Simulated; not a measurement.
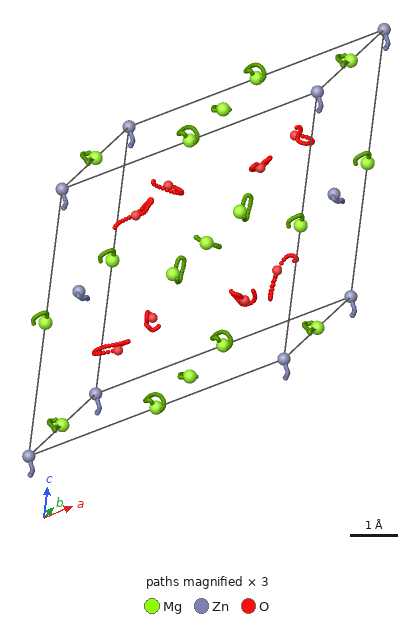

First-principles dynamics of a 16-atom cell of Mg3ZnO4 (set up in Cmmm), 89 fs long. Dots mark each atom's position at evenly spaced times, in the colour of its element; spheres stand at the starting positions. The excursions are magnified 3 times. Seen slightly off an axis in the reduced simulation cell.

Theory: DFT PBEsol, scalar-relativistic, plane waves, PAW. Set-up: plane-wave cutoff 420 eV; k-point mesh 2 × 2 × 2; Fermi-Dirac smearing 0.0388 eV; volume 1.01 times that of the reference cell; Langevin thermostat (NVT); set temperature 450 K; time step 1 fs; friction 0.005 per fs.

Q: How do the atoms move?

A: In the second half of the run the atoms are, in the root-mean-square, this far from where they began (common drift taken out): Zn 0.11 Å, O 0.10 Å, Mg 0.09 Å. The run lasts only 89 fs, too short to tell vibration from diffusion.

The run took roughly 3 core-minutes on a shared host.
